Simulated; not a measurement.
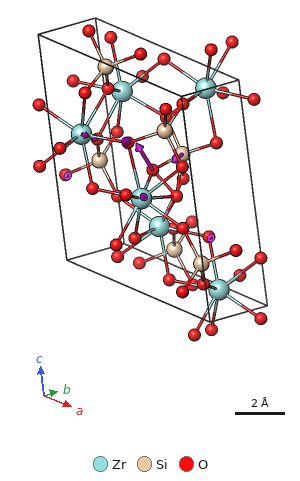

A relaxation of a defect cell of composition Zr$_{6}$Si$_{6}$O$_{25}$ (cell charge −2). The starting structure is drawn; purple arrows show the displacements, magnified 2 times.

A ball-and-stick model of the cell of the calculation (origin shifted), seen slightly off an axis.

Atoms near the defect were shaken at random by about 0.05 Å in each direction, so part of the fall in energy undoes that.

The calculation used DFT PBE, scalar-relativistic, plane waves, PAW. Set-up: plane-wave cutoff 420 eV; k-point mesh 2 × 2 × 2; occupations gaussian; smearing width 0.02 eV; no spin polarisation; atoms relaxed in a fixed cell; force threshold 0.03 eV/Å; at most 40 steps.

Which element moves most?

Answer. Oxygen: up to 0.76 Å, against 0.41 Å for silicon.

Describe the change and its energy.

Answer. The atom that moves furthest is an O atom (0.76 Å along [−1 −1 2]). Largest moves by element: O 0.76 Å, Si 0.41 Å, Zr 0.24 Å. The lattice vectors keep their values. Near-neighbour distances that change, for instance: O–Zr 3.494 → 2.657 Å, O–O 1.454 → 2.221 Å, O–Zr 2.154 → 2.496 Å, O–Si 2.053 → 1.776 Å. New near contacts form, among them: O–Zr (3.49 → 2.66 Å). Among the angles between lasting bonds that change: Zr–O–Si 146.1° → 109.8°, O–Si–O 104.2° → 129.6°, O–Si–O 142.3° → 164.6°. Over 10 accepted moves (11 points after the start) the energy falls by 5.813 eV per cell of the calculation. The largest force component goes from 3.3 to 0.013 eV/Å. 1 step only repeated the SCF at the same geometry.

Limits of the set-up: the periodic images lie only 6.7 Å apart, so the values are limited by the cell's size; the cell is charged, on a uniform background, and energies carry no finite-size correction.

Run time: the PBE relaxation behind this (37 atoms in its input) took 93 s on 8 threads of Arm Neoverse V1, with a peak memory of 2.5 GiB. Launch command: `dft run input.yaml --threads 8 --pin off --max-ram 16384MiB --backend cpu --events-out ev --progress --plain --runs-dir out`. The host was shared, so the time is rough. The program was a development build.
